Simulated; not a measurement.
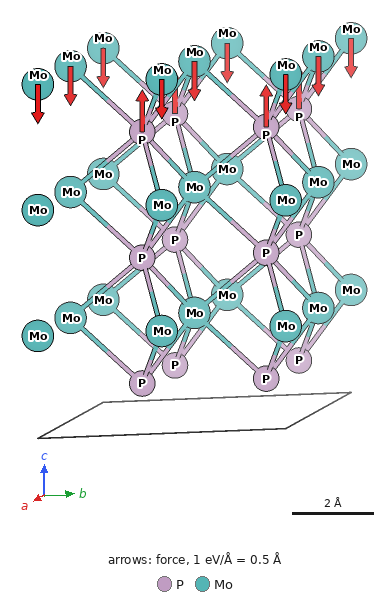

Starting geometry of a slab of composition MoP (cut from the P-6m2 phase) with the computed forces as red arrows. Style: ball-and-stick. Shown: the 2 × 2 repeat of the cell, outlined in the plane, without the vacuum, slightly off an axis.

Case: clean slab, lower half held. The slab is the (0 0 1) face of MoP. 3 atoms are held fixed.

Computed with an electronic-structure code, DFT PBEsol, scalar-relativistic, plane waves, PAW.

The input:
```yaml
crystal:
  lattice:
    - [3.2062346807, 0.0, 0.0]
    - [-1.6031173403, 2.7766806839, 0.0]
    - [0.0, 0.0, 24.935337741]
  atoms:
    - { symbol: P, position: [0.3333333333, 0.6666666667, 0.3408816872] }
    - { symbol: Mo, position: [0.0, 0.0, 0.4045290123] }
    - { symbol: P, position: [0.3333333333, 0.6666666667, 0.4681763374] }
    - { symbol: Mo, position: [0.0, 0.0, 0.5318236626] }
    - { symbol: P, position: [0.3333333333, 0.6666666667, 0.5954709877] }
    - { symbol: Mo, position: [0.0, 0.0, 0.6591183128] }
basis:
  ecutwfc: 420
kpoints:
  mp_grid: { grid: [9, 9, 1] }
hamiltonian:
  xc: pbesol
scf:
  occupations: { method: gaussian, width: 0.1 }
output:
  forces: true
  eigenvalues: true
  write_density: true
  write_potential: true
  elf: true
  volumetric_format: npy
relax:
  adjacent_minimum: "off"
  f_tol: 0.03
  max_steps: 70
  constraints: [{ sites: [0, 1, 2] }]
efield:
  axis: 3
  dipole_correction: true
  ramp_width: 0.04
```

Launched with:
```bash
dft run input.yaml --threads 2 --pin off --max-ram 5120MiB --backend cpu --events-out ev --progress --plain --runs-dir out
```

**Is this structure relaxed? If not, where do the atoms go?**

It isn't relaxed: the largest force vector, on P5, is 2.16 eV/Å. The atoms end up moving mostly along the starting forces (cosine between the two patterns 0.95). The energy falls by 0.208 eV per cell of the calculation in 3 geometry steps. Largest force component left free by the constraints: 2.2 eV/Å at the start, 0.0069 eV/Å at the end. The largest move is that of Mo6, 0.12 Å along the normal (−c). Largest moves by element: Mo 0.12 Å, P 0.07 Å. The lattice vectors keep their values. Some distances before and after: P5–Mo6 2.438 → 2.321 Å, Mo4–Mo6 3.174 → 3.061 Å, Mo4–P5 2.438 → 2.487 Å, P3–Mo4 2.438 → 2.433 Å. Bond angles that change, for instance: Mo6–P5–Mo6 82.2° → 87.4°, P5–Mo6–P5 82.2° → 87.4°, Mo4–P5–Mo6 81.2° → 79.0°. The run took 25 s on 2 threads of Arm Neoverse V1, on a shared host, peak memory 0.46 GiB.
